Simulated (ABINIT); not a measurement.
**I: optical-spectrum calculation (part 1 of 2)**

The run: optical-spectrum calculation of I (Fmmm, 1 atom in the cell). Method and program: Kohn-Sham DFT of a periodic cell, LDA, PseudoDojo NC SR LDA v0.4.1 standard, no spin polarisation (ABINIT 10.8.3).

The structure derives from a Materials Project entry.

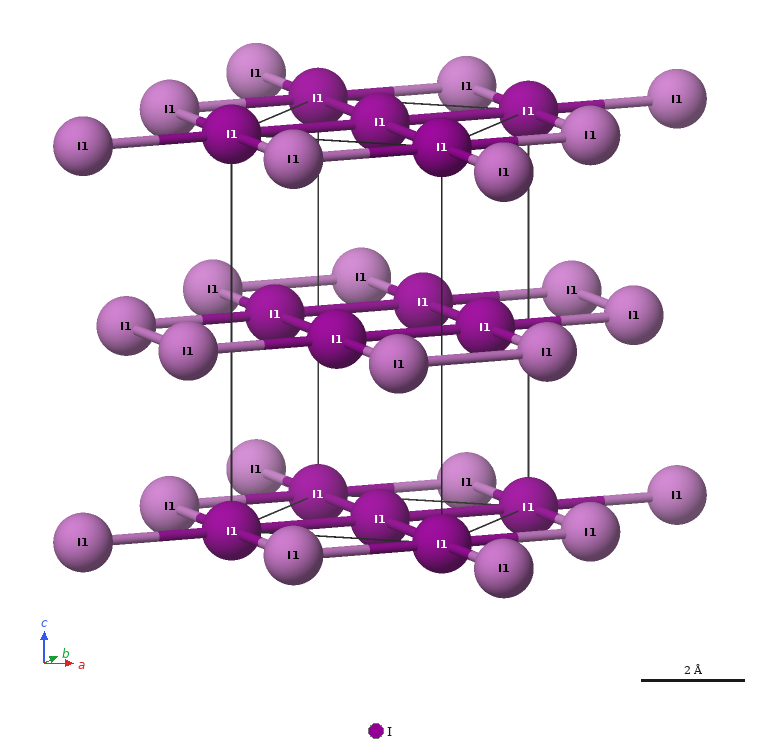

Fig. 1: The structure as given in the input (ball-and-stick view of the cell 4 times as large as that of the calculation, set on its symmetry axes, seen slightly off an axis; neighbours outside the cell are drawn fainter; atoms are numbered from 1 in the order of the input). An atom can appear more than once, as a periodic image. Near neighbours in the periodic cell (some may lie outside the picture): I has 4 I at 3.23 Å.

**Summary**

```json
{"quantity": "outcome", "value": "converged"}
{"quantity": "space group (tolerance 0.01 Å)", "value": "Fmmm (69)"}
{"quantity": "electrons treated", "value": "7"}
{"quantity": "free energy", "value": "−354.0347 eV"}
{"quantity": "Fermi energy", "value": "1.925 eV"}
{"quantity": "gap on the k-point mesh", "value": "none (metallic)"}
{"quantity": "pressure", "value": "−2.64 GPa"}
{"quantity": "largest force (length of the vector)", "value": "under 0.001 eV/Å"}
{"quantity": "hardware", "value": "1 thread of Intel Xeon (Granite Rapids), 32 GiB of memory available, shared host"}
```

**Remarks**

Points of doubt noted for this run: no intraband term. The cell holds an odd number of electrons but the run has no spin polarisation.

**Input**
```
# Datasets
ndtset 3

# Pseudopotentials
pp_dirpath "./"
pseudos "I.upf"

# Structure
acell 4.5697828522 4.4824981927 3.2252140458 Angstrom
rprim
     0.0000000000     0.5176614556     0.8555855407
     0.4890677860     0.0000000000     0.8722457800
     0.6797209226     0.7334708361     0.0000000000
ntypat 1
znucl 53
natom 1
typat 1
chkprim 0
chksymtnons 0
tolsym 1.0e-6
xred
            0.0            0.0            0.0

# Plane-wave basis
ecut 26.0

# k points
ngkpt 10 10 10
nshiftk 1
shiftk 0.0 0.0 0.0
istwfk *1

# Exchange and correlation
ixc 7

# Bands and occupations
occopt 3
tsmear 0.05 eV

# SCF cycle
nstep 80

# Output
iomode 3
prteig 0
prtebands 0

# Dataset 1: ground state
nband1 8
tolvrs1 1.0e-12
prtden1 1
prtwf1 0
kptopt1 1

# Dataset 2: empty bands at fixed density
iscf2 -3
getden2 1
nband2 14
nbdbuf2 4
tolwfr2 1.0e-12
nstep2 120
prtden2 0
kptopt2 1

# Dataset 3: wave functions and velocity matrix elements in the full zone
optdriver3 8
wfk_task3 "wfk_optics_fullbz"
getwfk3 2
nband3 10
kptopt3 1
prtevk3 1
inclvkb3 2
```

**File optic.abi**
```
&FILES
 ddkfile_1 = 'runo_DS3_1_EVK.nc',
 ddkfile_2 = 'runo_DS3_2_EVK.nc',
 ddkfile_3 = 'runo_DS3_3_EVK.nc',
 wfkfile = 'runo_DS3_WFK.nc'
/
&PARAMETERS
 broadening = 0.003675,
 domega = 0.002,
 maxomega = 0.8,
 scissor = 0.000000,
 tolerance = 0.002
/
&COMPUTATIONS
 num_lin_comp = 3,
 lin_comp = 11,22,33,
 num_nonlin_comp = 0
/
```

Run as:
```bash
abinit run.abi > log 2>&1
optic optic.abi > optic.log 2>&1
```

**Output**
```
.Version 10.8.3 of ABINIT
 DATASET    1 : space group Fm m m (# 69); Bravais oF (face-center ortho.)
================================================================================
 Values of the parameters that define the memory need for DATASET  1.
     intxc =       0    ionmov =       0      iscf =       7    lmnmax =       6
     lnmax =       6     mgfft =      40  mpssoang =       3    mqgrid =    3001
     natom =       1  nloc_mem =       1    nspden =       1   nspinor =       1
    nsppol =       1      nsym =       8    n1xccc =    2501    ntypat =       1
    occopt =       3   xclevel =       1
       mpw =        1758          nfft =       64000          nkpt =         171
================================================================================
================================================================================

 DATASET    2 : space group Fm m m (# 69); Bravais oF (face-center ortho.)
================================================================================
 Values of the parameters that define the memory need for DATASET  2.
     intxc =       0    ionmov =       0      iscf =      -3    lmnmax =       6
     lnmax =       6     mgfft =      40  mpssoang =       3    mqgrid =    3001
     natom =       1  nloc_mem =       1    nspden =       1   nspinor =       1
    nsppol =       1      nsym =       8    n1xccc =    2501    ntypat =       1
    occopt =       3   xclevel =       1
       mpw =        1758          nfft =       64000          nkpt =         171
================================================================================
================================================================================

 DATASET    3 : space group Fm m m (# 69); Bravais oF (face-center ortho.)
================================================================================
 Values of the parameters that define the memory need for DATASET  3.
     intxc =       0    ionmov =       0      iscf =       7    lmnmax =       6
     lnmax =       6     mgfft =      40  mpssoang =       3    mqgrid =    3001
     natom =       1  nloc_mem =       1    nspden =       1   nspinor =       1
    nsppol =       1      nsym =       8    n1xccc =    2501    ntypat =       1
    occopt =       3   xclevel =       1
       mpw =        1758          nfft =       64000          nkpt =         171
================================================================================
================================================================================

--------------------------------------------------------------------------------
------------- Echo of variables that govern the present computation ------------
--------------------------------------------------------------------------------
 -outvars: echo values of preprocessed input variables --------
            acell      8.6356380455E+00  8.4706939441E+00  6.0947712440E+00 Bohr
              amu      1.26904470E+02
          chkprim           0
      chksymtnons           0
             ecut      2.60000000E+01 Hartree
           getden1          0
           getden2          1
           getden3          0
           getwfk1          0
           getwfk2          0
           getwfk3          2
             iscf1          7
             iscf2         -3
             iscf3          7
                       outvar_i_n : Printing only first  50 k-points.
              ixc           7
           jdtset        1    2    3
                       outvar_i_n : Printing only first  50 k-points.
         kptrlatt       10    0    0      0   10    0      0    0   10
          kptrlen      6.09477124E+01
            natom           1
            nband1          8
            nband2         14
            nband3         10
           nbdbuf1          0
           nbdbuf2          4
           nbdbuf3          0
           ndtset           3
            ngfft          40      40      40
             nkpt         171
            nstep1         80
            nstep2        120
            nstep3         80
             nsym           8
           ntypat           1
                       prtocc : prtvol=0, do not print more k-points.
                       prtocc : prtvol=0, do not print more k-points.
                       prtocc : prtvol=0, do not print more k-points.
           occopt           3
        optdriver1          0
        optdriver2          0
        optdriver3          8
           prtden1          1
           prtden2          0
           prtden3          1
        prtebands           0
           prteig           0
           prtevk1          0
           prtevk2          0
           prtevk3          1
            prtwf1          0
            prtwf2          1
            prtwf3          1
            rprim      0.0000000000E+00  5.1766145560E-01  8.5558554070E-01
                       4.8906778600E-01  0.0000000000E+00  8.7224578000E-01
                       6.7972092260E-01  7.3347083610E-01  0.0000000000E+00
          spgroup          69
           tolsym      1.00000000E-06
           tolvrs1     1.00000000E-12
           tolvrs2     0.00000000E+00
           tolvrs3     0.00000000E+00
           tolwfr1     0.00000000E+00
           tolwfr2     1.00000000E-12
           tolwfr3     0.00000000E+00
           tsmear      1.83746611E-03 Hartree
            typat      1
         wfk_task1          0
         wfk_task2          0
         wfk_task3          7
                       outvars : Printing only first  50 k-points.
            znucl       53.00000

================================================================================

 chkinp: Checking input parameters for consistency, jdtset=   1.

 chkinp: Checking input parameters for consistency, jdtset=   2.

 chkinp: Checking input parameters for consistency, jdtset=   3.

================================================================================
== DATASET  1 ==================================================================

--- !DatasetInfo
iteration_state: {dtset: 1, }
dimensions: {natom: 1, nkpt: 171, mband: 8, nsppol: 1, nspinor: 1, nspden: 1, mpw: 1758, }
cutoff_energies: {ecut:  26.0, pawecutdg:  -1.0, }
electrons: {nelect:   7.00000000E+00, charge:   0.00000000E+00, occopt:   3.00000000E+00, tsmear:   1.83746611E-03, }
meta: {optdriver: 0, ionmov: 0, optcell: 0, iscf: 7, paral_kgb: 0, }
...

 Exchange-correlation functional for the present dataset will be:
  LDA: Perdew-Wang 92 LSD fit to Ceperley-Alder data - ixc=7
  J.P.Perdew and Y.Wang, PRB 45, 13244 (1992)

 Real(R)+Recip(G) space primitive vectors, cartesian coordinates (Bohr,Bohr^-1):
 R(1)=  0.0000000  4.4703370  7.3885270  G(1)= -0.1206930  0.1118484  0.0676725
 R(2)=  4.1427435  0.0000000  7.3885270  G(2)=  0.1206930 -0.1118484  0.0676725
 R(3)=  4.1427435  4.4703370  0.0000000  G(3)=  0.1206930  0.1118484 -0.0676725
 Unit cell volume ucvol=  2.7366306E+02 bohr^3
 Angles (23,13,12)=  7.05836908E+01  6.76855441E+01  4.17307651E+01 degrees

 getcut: wavevector=  0.0000  0.0000  0.0000  ngfft=  40  40  40
         ecut(hartree)=     26.000   => boxcut(ratio)=   2.01963

--- Pseudopotential description ------------------------------------------------
- pspini: atom type   1  psp file is ./I.upf
  53.00000   7.00000  180309                  znucl, zion, pspdat
12 -1012 2 -1 1182                            pspcod,pspxc,lmax,lloc,mmax
     nproj     2     2     2

   1.20309002E+02                                ecore*ucvol(ha*bohr**3)
--------------------------------------------------------------------------------

================================================================================

--- !BeginCycle
iteration_state: {dtset: 1, }
solver: {iscf: 7, nstep: 80, nline: 4, wfoptalg: 0, }
tolerances: {tolvrs: 1.00E-12, }
...
```
